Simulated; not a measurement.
Si23Ge24Pb (cell charge −1, with a compensating background) (cell with a defect)

The calculation's input:

```
crystal:
  lattice:
    - [3.942969031, -6.8294226944, 6.5099938009]
    - [3.942969031, 6.8294226944, 6.5099938009]
    - [-7.885938062, 0.0, 6.5099938009]
  atoms:
    - { symbol: Pb, position: [0.791139173, 0.4578058397, 0.6244725064], spin: 0.2 }
    - { symbol: Si, position: [0.1238744205, 0.7905410872, 0.9572077538] }
    - { symbol: Si, position: [0.4553072468, 0.6277417733, 0.7947649523] }
    - { symbol: Si, position: [0.9610751066, 0.6280982856, 0.2886405801] }
    - { symbol: Si, position: [0.2902788295, 0.4584320786, 0.1258448897] }
    - { symbol: Si, position: [0.6226932516, 0.79450656, 0.4550799315] }
    - { symbol: Si, position: [0.9614316189, 0.1219739134, 0.7944084399] }
    - { symbol: Si, position: [0.2925115564, 0.9569454962, 0.6250987453] }
    - { symbol: Si, position: [0.6217465981, 0.2893599183, 0.9611732267] }
    - { symbol: Si, position: [0.7917654119, 0.9591782231, 0.1236121628] }
    - { symbol: Si, position: [0.1278398934, 0.2884132648, 0.456026585] }
    - { symbol: Si, position: [0.4581223903, 0.124789057, 0.2914557236] }
    - { symbol: Si, position: [0.4537331026, 0.2890411498, 0.6241144075] }
    - { symbol: Si, position: [0.7917589048, 0.626909052, 0.9632007704] }
    - { symbol: Si, position: [0.1298674371, 0.4584255714, 0.7935757187] }
    - { symbol: Si, position: [0.6223744831, 0.4574477408, 0.2870664359] }
    - { symbol: Si, position: [0.958066923, 0.2924636617, 0.1250302826] }
    - { symbol: Si, position: [0.2916969493, 0.6247335896, 0.4591303284] }
    - { symbol: Si, position: [0.6257969951, 0.958363616, 0.7914002563] }
    - { symbol: Si, position: [0.9602423854, 0.7965341038, 0.6250922381] }
    - { symbol: Si, position: [0.2917071663, 0.1242149521, 0.9581720475] }
    - { symbol: Si, position: [0.4575482854, 0.7915053809, 0.1250404996] }
    - { symbol: Si, position: [0.7907810741, 0.1203997692, 0.4557078165] }
    - { symbol: Si, position: [0.1248387142, 0.9583738329, 0.2908816188] }
    - { symbol: Ge, position: [0.655070009, 0.3217366757, 0.4884033423], spin: 0.2 }
    - { symbol: Ge, position: [-0.0011079808, 0.6655586859, 0.8322253525] }
    - { symbol: Ge, position: [0.3364293658, 0.5009854063, 0.6673779898] }
    - { symbol: Ge, position: [0.8343187397, 0.5007113231, 0.1697626991] }
    - { symbol: Ge, position: [0.1674255231, 0.3331034467, 0.0017370533] }
    - { symbol: Ge, position: [0.4997430034, 0.6657454059, 0.3332644311] }
    - { symbol: Ge, position: [0.8340446564, 0.0030960325, 0.667652073] }
    - { symbol: Ge, position: [0.16840372, 0.8340921898, 0.4997701134] }
    - { symbol: Ge, position: [0.4999310977, 0.1664096701, 0.8324120726] }
    - { symbol: Ge, position: [0.66643678, 0.8350703867, 0.0007588565] }
    - { symbol: Ge, position: [-0.0009212608, 0.1665977644, 0.3330763367] }
    - { symbol: Ge, position: [0.3336305541, 0.0002972208, 0.1669638874] }
    - { symbol: Ge, position: [0.3331967291, 0.1632480571, 0.4987359506] }
    - { symbol: Ge, position: [0.6554505788, 0.5042005469, 0.8539108372], spin: 0.2 }
    - { symbol: Ge, position: [0.0205775039, 0.3221172455, 0.6708672135], spin: 0.2 }
    - { symbol: Ge, position: [0.4965813905, 0.332069284, 0.1665300624] }
    - { symbol: Ge, position: [0.8332639364, 0.1684538013, 0.0002496263] }
    - { symbol: Ge, position: [0.1669162929, 0.4999306031, 0.335120468] }
    - { symbol: Ge, position: [0.5017871346, 0.8335829596, 0.6665972698] }
    - { symbol: Ge, position: [0.8375338802, 0.6872441705, 0.4887839122], spin: 0.2 }
    - { symbol: Ge, position: [0.1686099563, -0.003220824, 0.8342906789] }
    - { symbol: Ge, position: [0.3301125093, 0.6676240122, 0.0019432897] }
    - { symbol: Ge, position: [0.6654026173, -0.0001366043, 0.3299147238] }
    - { symbol: Ge, position: [0.0009573456, 0.835276623, 0.1634458427] }
  host:
    lattice:
      - [3.942969031, 0.0, 0.0]
      - [-1.9714845155, 3.4147113472, 0.0]
      - [0.0, 0.0, 6.5099938009]
    atoms:
      - { symbol: Si, position: [0.6666666667, 0.3333333333, 0.8746386437] }
      - { symbol: Si, position: [0.3333333333, 0.6666666667, 0.3746386437] }
      - { symbol: Ge, position: [0.6666666667, 0.3333333333, 0.5003603563] }
      - { symbol: Ge, position: [0.3333333333, 0.6666666667, 0.0003603563] }
total_charge: -1
basis:
  ecutwfc: 420
  xc_grid: 2
kpoints:
  mp_grid: { grid: [2, 2, 2], shift: [0.5, 0.5, 0.5] }
hamiltonian:
  xc: pbe
scf:
  occupations: { method: gaussian, width: 0.02 }
output:
  forces: true
  stress: false
  eigenvalues: true
  populations: true
  charged_corrections:
    defect_position: [0.79154621, 0.45821288, 0.62487955]
    epsilon: [[14.1614, 0.0, 0.0], [0.0, 14.1614, 0.0], [0.0, 0.0, 15.2747]]
  write_density: true
  write_potential: true
  elf: true
  volumetric_format: npy
magnetization:
  spin_polarized: true
relax:
  adjacent_minimum: "off"
  f_tol: 0.025
  max_steps: 45
```

Launched as:

```sh
dft run input.yaml --threads 4 --pin off --max-ram 10240MiB --backend cpu --events-out ev --progress --plain --runs-dir out
```

The program warned that a starting moment wasn't kept; spin-polarised, but the moments vanished.

Level of theory: DFT PBE, scalar-relativistic, plane waves, PAW.

In a PAW calculation such maps are meaningful between the atoms, not at the nuclei.

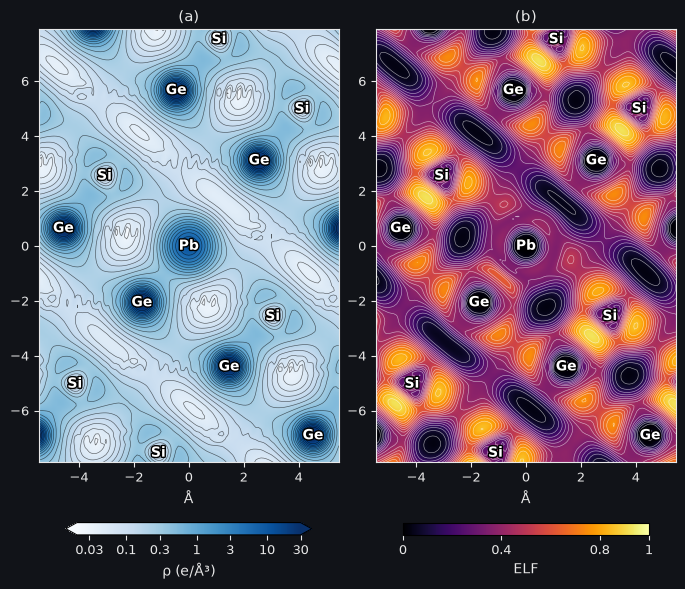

Figure 1. (a) valence charge density (pseudo); (b) ELF on the (101̄) plane of the calculation cell.

What do the fields say about this system?

Atoms in the plane: Pb, Si and Ge.
Ge–Pb (2.68 Å): ρ is about 0.42 e/Å³ halfway; the ELF peaks at about 0.65 between the atoms.
Si–Ge (2.43 Å): the density is about 0.52 e/Å³ at the midpoint; the ELF peaks at about 0.95 between the atoms.
Between the atoms the lowest density in this plane is 0.02 e/Å³.

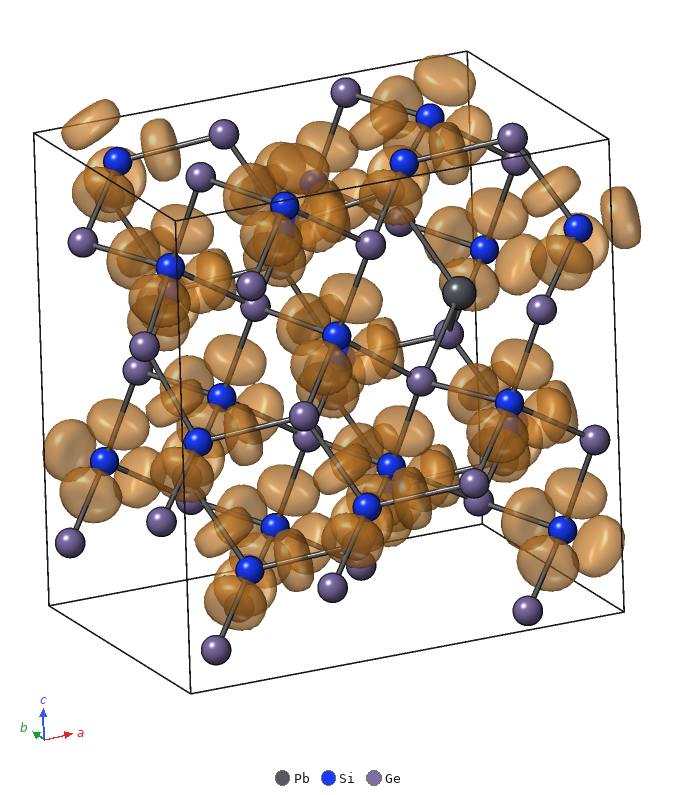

Figure 2. Isosurface of the electron localisation function at 0.75 (orange), seen slightly off an axis. Core shells and regions of very low density are left out. Sticks mark near contacts.

Describe the localisation domains.

The ELF exceeds this value in 92 regions between bonded Ge–Si atoms, counted in one cell of 48 atoms. Any copies at cell faces, edges or corners count once. Along the contacts the grid gives the following. Si–Ge (2.38 Å): the ELF peaks at about 0.90 between the atoms. Ge–Pb (2.67 Å): the ELF peaks at about 0.65 between the atoms.

Does the calculation give a band gap?

It has no gap at the Fermi level in this calculation.
